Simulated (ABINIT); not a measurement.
## Run report: Al, band-structure run (part 1 of 3)

- system: Al (Im-3m, 1 atom in the cell)
- method: Kohn-Sham DFT of a periodic cell, PBEsol, PseudoDojo NC SR PBEsol v0.4.1 standard, no spin polarisation (ABINIT 10.8.3)

The structure derives from a Materials Project entry.

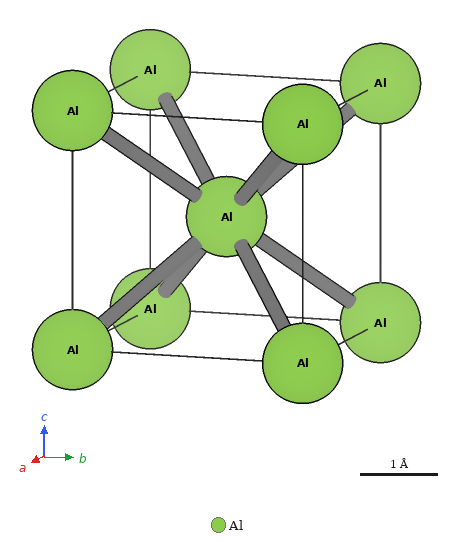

The structure (ball-and-stick view of the cell 2 times as large as that of the calculation, set on its symmetry axes, seen slightly off an axis).

**The input**
```
# Datasets: ground state, then fixed potential
ndtset 2

# Pseudopotentials
pp_dirpath "./"
pseudos "Al.upf"

# Structure
acell 5.208220536 5.208220536 5.208220536
rprim
    -0.5773502692     0.5773502692     0.5773502692
     0.5773502692    -0.5773502692     0.5773502692
     0.5773502692     0.5773502692    -0.5773502692
ntypat 1
znucl 13
natom 1
typat 1
xred
     0.0000000000     0.0000000000     0.0000000000

# Plane-wave basis
ecut 544.227725 eV

# Exchange and correlation
ixc -116133

# Bands and occupations
occopt 3
tsmear 0.05 eV

# SCF cycle
nstep 100

# Output
iomode 3
prtwf 0
prteig 0
prtebands 0
enunit 1
prtden1 1

# Dataset 1
kptopt1 1
ngkpt1 12 12 12
nshiftk1 1
shiftk1 0.0 0.0 0.0
nband1 6
tolvrs1 1.0e-10

# Dataset 2: bands along G-H-N-G-P-H
iscf2 -2
getden2 1
nband2 12
nbdbuf2 4
tolwfr2 1.0e-11
kptopt2 -5
ndivsm2 6
prteig2 1
kptbounds2
     0.0000000000     0.0000000000     0.0000000000
     0.5000000000    -0.5000000000     0.5000000000
     0.0000000000     0.0000000000     0.5000000000
     0.0000000000     0.0000000000     0.0000000000
     0.2500000000     0.2500000000     0.2500000000
     0.5000000000    -0.5000000000     0.5000000000
```

Run on 1 thread of Arm Neoverse V2, 24 GiB of memory available, shared host.

Launch command:
```bash
abinit run.abi > log 2>&1
```

**Log**
```
.Version 10.8.3 of ABINIT
 DATASET    1 : space group Im -3 m (#229); Bravais cI (body-center cubic)
================================================================================
 Values of the parameters that define the memory need for DATASET  1.
     intxc =       0    ionmov =       0      iscf =       7    lmnmax =       6
     lnmax =       6     mgfft =      24  mpssoang =       3    mqgrid =    3001
     natom =       1  nloc_mem =       1    nspden =       1   nspinor =       1
    nsppol =       1      nsym =      48    n1xccc =    2501    ntypat =       1
    occopt =       3   xclevel =       2
       mpw =         474          nfft =       13824          nkpt =          72
================================================================================
================================================================================

 DATASET    2 : space group Im -3 m (#229); Bravais cI (body-center cubic)
================================================================================
 Values of the parameters that define the memory need for DATASET  2.
     intxc =       0    ionmov =       0      iscf =      -2    lmnmax =       6
     lnmax =       6     mgfft =      24  mpssoang =       3    mqgrid =    3001
     natom =       1  nloc_mem =       1    nspden =       1   nspinor =       1
    nsppol =       1      nsym =      48    n1xccc =    2501    ntypat =       1
    occopt =       3   xclevel =       2
       mpw =         478          nfft =       13824          nkpt =          35
================================================================================
================================================================================

--------------------------------------------------------------------------------
------------- Echo of variables that govern the present computation ------------
--------------------------------------------------------------------------------
 -outvars: echo values of preprocessed input variables --------
            acell      5.2082205360E+00  5.2082205360E+00  5.2082205360E+00 Bohr
              amu      2.69815390E+01
             ecut      2.00000000E+01 Hartree
           enunit           1
           getden1          0
           getden2          1
             iscf1          7
             iscf2         -2
                       outvar_i_n : Printing only first  50 k-points.
              ixc     -116133
           jdtset        1    2
                       outvar_i_n : Printing only first  50 k-points.
           kptopt1          1
           kptopt2         -5
         kptrlatt       12    0    0      0   12    0      0    0   12
          kptrlen1     6.24986464E+01
          kptrlen2     3.00000000E+01
            natom           1
            nband1          6
            nband2         12
           nbdbuf1          0
           nbdbuf2          4
           ndtset           2
           ndivsm1          0
           ndivsm2          6
            ngfft          24      24      24
             nkpt1         72
             nkpt2         35
            nstep         100
             nsym          48
           ntypat           1
                       prtocc : prtvol=0, do not print more k-points.
           occopt           3
        prtebands           0
           prteig1          0
           prteig2          1
            prtwf           0
            rprim     -5.7735026920E-01  5.7735026920E-01  5.7735026920E-01
                       5.7735026920E-01 -5.7735026920E-01  5.7735026920E-01
                       5.7735026920E-01  5.7735026920E-01 -5.7735026920E-01
           shiftk1     0.00000000E+00  0.00000000E+00  0.00000000E+00
           shiftk2     5.00000000E-01  5.00000000E-01  5.00000000E-01
          spgroup         229
           tolvrs1     1.00000000E-10
           tolvrs2     0.00000000E+00
           tolwfr1     0.00000000E+00
           tolwfr2     1.00000000E-11
           tsmear      1.83746611E-03 Hartree
            typat      1
                       outvars : Printing only first  50 k-points.
            znucl       13.00000

================================================================================

 chkinp: Checking input parameters for consistency, jdtset=   1.

 chkinp: Checking input parameters for consistency, jdtset=   2.

================================================================================
== DATASET  1 ==================================================================

--- !DatasetInfo
iteration_state: {dtset: 1, }
dimensions: {natom: 1, nkpt: 72, mband: 6, nsppol: 1, nspinor: 1, nspden: 1, mpw: 474, }
cutoff_energies: {ecut:  20.0, pawecutdg:  -1.0, }
electrons: {nelect:   3.00000000E+00, charge:   0.00000000E+00, occopt:   3.00000000E+00, tsmear:   1.83746611E-03, }
meta: {optdriver: 0, ionmov: 0, optcell: 0, iscf: 7, paral_kgb: 0, }
...

 Real(R)+Recip(G) space primitive vectors, cartesian coordinates (Bohr,Bohr^-1):
 R(1)= -3.0069675  3.0069675  3.0069675  G(1)=  0.0000000  0.1662805  0.1662805
 R(2)=  3.0069675 -3.0069675  3.0069675  G(2)=  0.1662805  0.0000000  0.1662805
 R(3)=  3.0069675  3.0069675 -3.0069675  G(3)=  0.1662805  0.1662805  0.0000000
 Unit cell volume ucvol=  1.0875424E+02 bohr^3
 Angles (23,13,12)=  1.09471221E+02  1.09471221E+02  1.09471221E+02 degrees

 getcut: wavevector=  0.0000  0.0000  0.0000  ngfft=  24  24  24
         ecut(hartree)=     20.000   => boxcut(ratio)=   2.28898

 getcut : COMMENT -
  Note that boxcut > 2.2 ; recall that boxcut=Gcut(box)/Gcut(sphere) = 2
  is sufficient for exact treatment of convolution.
  Such a large boxcut is a waste : you could raise ecut
  e.g. ecut=   26.197118 Hartrees makes boxcut=2

--- Pseudopotential description ------------------------------------------------
- pspini: atom type   1  psp file is ./Al.upf
12 -116133 2 -1 1876                          pspcod,pspxc,lmax,lloc,mmax
     nproj     2     2     2

   2.05527854E+00                                ecore*ucvol(ha*bohr**3)
--------------------------------------------------------------------------------

================================================================================

--- !BeginCycle
iteration_state: {dtset: 1, }
solver: {iscf: 7, nstep: 100, nline: 4, wfoptalg: 0, }
tolerances: {tolvrs: 1.00E-10, }
...

     iter   Etot(hartree)      deltaE(h)  residm     vres2
 ETOT  1  -2.3152664960975    -2.315E+00 5.453E-02 1.030E+00
 ETOT  2  -2.3162325942687    -9.661E-04 3.596E-03 4.641E-02
 ETOT  3  -2.3162382961325    -5.702E-06 3.855E-03 7.918E-05
 ETOT  4  -2.3162383078564    -1.172E-08 1.355E-03 1.368E-07
 ETOT  5  -2.3162383078753    -1.893E-11 8.378E-04 5.585E-10
 ETOT  6  -2.3162383078754    -5.862E-14 3.254E-04 1.440E-12

 At SCF step    6       vres2   =  1.44E-12 < tolvrs=  1.00E-10 =>converged.

 Cartesian components of stress tensor (hartree/bohr^3)
  sigma(1 1)= -7.23945324E-05  sigma(3 2)=  0.00000000E+00
  sigma(2 2)= -7.23945324E-05  sigma(3 1)=  0.00000000E+00
  sigma(3 3)= -7.23945324E-05  sigma(2 1)=  0.00000000E+00

--- !ResultsGS
iteration_state: {dtset: 1, }
comment   : Summary of ground state results
lattice_vectors:
- [ -3.0069675,   3.0069675,   3.0069675, ]
- [  3.0069675,  -3.0069675,   3.0069675, ]
- [  3.0069675,   3.0069675,  -3.0069675, ]
lattice_lengths: [   5.20822,    5.20822,    5.20822, ]
lattice_angles: [109.471, 109.471, 109.471, ] # degrees, (23, 13, 12)
lattice_volume:   1.0875424E+02
convergence: {deltae: -5.862E-14, res2:  1.440E-12, residm:  3.254E-04, diffor: null, }
etotal    :  -2.31623831E+00
entropy   :   0.00000000E+00
fermie    :   2.91454784E-01
cartesian_stress_tensor: # hartree/bohr^3
- [ -7.23945324E-05,   0.00000000E+00,   0.00000000E+00, ]
- [  0.00000000E+00,  -7.23945324E-05,   0.00000000E+00, ]
- [  0.00000000E+00,   0.00000000E+00,  -7.23945324E-05, ]
pressure_GPa:   2.1299E+00
xred      :
- [  0.0000E+00,   0.0000E+00,   0.0000E+00, Al]
cartesian_forces: # hartree/bohr
- [ -0.00000000E+00,  -0.00000000E+00,  -0.00000000E+00, ]
force_length_stats: {min:   0.00000000E+00, max:   0.00000000E+00, mean:   0.00000000E+00, }
...

 Integrated electronic density in atomic spheres:
 ------------------------------------------------
 Atom  Sphere_radius  Integrated_density
    1        2.00000          0.90582794
================================================================================

 ----iterations are completed or convergence reached----

 Mean square residual over all n,k,spin=   22.124E-07; max=  32.537E-05
 reduced coordinates (array xred) for    1 atoms
       0.000000000000      0.000000000000      0.000000000000
 rms dE/dt=  0.0000E+00; max dE/dt=  0.0000E+00; dE/dt below (all hartree)
    1       0.000000000000      0.000000000000      0.000000000000

 cartesian coordinates (angstrom) at end:
    1      0.00000000000000     0.00000000000000     0.00000000000000

 cartesian forces (hartree/bohr) at end:
    1     -0.00000000000000    -0.00000000000000    -0.00000000000000
 frms,max,avg= 0.0000000E+00 0.0000000E+00   0.000E+00  0.000E+00  0.000E+00 h/b

 cartesian forces (eV/Angstrom) at end:
    1     -0.00000000000000    -0.00000000000000    -0.00000000000000
 frms,max,avg= 0.0000000E+00 0.0000000E+00   0.000E+00  0.000E+00  0.000E+00 e/A
 length scales=  5.208220536000  5.208220536000  5.208220536000 bohr
              =  2.756071615138  2.756071615138  2.756071615138 angstroms
 Fermi (or HOMO) energy (eV) =   7.93089   Average Vxc (eV)= -10.00802
 Eigenvalues (   eV  ) for nkpt=  72  k points:
 kpt#   1, nband=  6, wtk=  0.00058, kpt=  0.0000  0.0000  0.0000 (reduced coord)
  -3.34470   21.34695   21.34695   21.34695   22.92466   22.92466
 prteigrs : prtvol=0 or 1, do not print more k-points.

--- !EnergyTerms
iteration_state     : {dtset: 1, }
comment             : Components of total free energy in Hartree
kinetic             :  8.67633706985301E-01
hartree             :  2.41638781689458E-03
xc                  : -1.08834579653405E+00
Ewald energy        : -2.72310065996818E+00
psp_core            :  1.88983758136133E-02
local_psp           :  1.84627816504293E-01
non_local_psp       :  4.21783413421154E-01
internal            : -2.31608675596098E+00
'-kT*entropy'       : -1.51551914420432E-04
total_energy        : -2.31623830787540E+00
total_energy_eV     : -6.30280552333349E+01
band_energy         :  3.84308850303626E-01
...

 Cartesian components of stress tensor (hartree/bohr^3)
  sigma(1 1)= -7.23945324E-05  sigma(3 2)=  0.00000000E+00
  sigma(2 2)= -7.23945324E-05  sigma(3 1)=  0.00000000E+00
  sigma(3 3)= -7.23945324E-05  sigma(2 1)=  0.00000000E+00

-Cartesian components of stress tensor (GPa)         [Pressure=  2.1299E+00 GPa]
- sigma(1 1)= -2.12992068E+00  sigma(3 2)=  0.00000000E+00
- sigma(2 2)= -2.12992068E+00  sigma(3 1)=  0.00000000E+00
- sigma(3 3)= -2.12992068E+00  sigma(2 1)=  0.00000000E+00

================================================================================
== DATASET  2 ==================================================================

--- !DatasetInfo
iteration_state: {dtset: 2, }
dimensions: {natom: 1, nkpt: 35, mband: 12, nsppol: 1, nspinor: 1, nspden: 1, mpw: 478, }
cutoff_energies: {ecut:  20.0, pawecutdg:  -1.0, }
electrons: {nelect:   3.00000000E+00, charge:   0.00000000E+00, occopt:   3.00000000E+00, tsmear:   1.83746611E-03, }
meta: {optdriver: 0, ionmov: 0, optcell: 0, iscf: -2, paral_kgb: 0, }
...

 mkfilename : getden/=0, take file _DEN from output of DATASET   1.

 Real(R)+Recip(G) space primitive vectors, cartesian coordinates (Bohr,Bohr^-1):
 R(1)= -3.0069675  3.0069675  3.0069675  G(1)=  0.0000000  0.1662805  0.1662805
 R(2)=  3.0069675 -3.0069675  3.0069675  G(2)=  0.1662805  0.0000000  0.1662805
 R(3)=  3.0069675  3.0069675 -3.0069675  G(3)=  0.1662805  0.1662805  0.0000000
 Unit cell volume ucvol=  1.0875424E+02 bohr^3
 Angles (23,13,12)=  1.09471221E+02  1.09471221E+02  1.09471221E+02 degrees

 getcut: wavevector=  0.0000  0.0000  0.0000  ngfft=  24  24  24
         ecut(hartree)=     20.000   => boxcut(ratio)=   2.28898

 getcut : COMMENT -
  Note that boxcut > 2.2 ; recall that boxcut=Gcut(box)/Gcut(sphere) = 2
  is sufficient for exact treatment of convolution.
  Such a large boxcut is a waste : you could raise ecut
  e.g. ecut=   26.197118 Hartrees makes boxcut=2

--------------------------------------------------------------------------------
```

The PBEsol band structure behind this took 6.4 s (wall time) on one thread of Arm Neoverse V2. The machine was shared, so the time is rough.
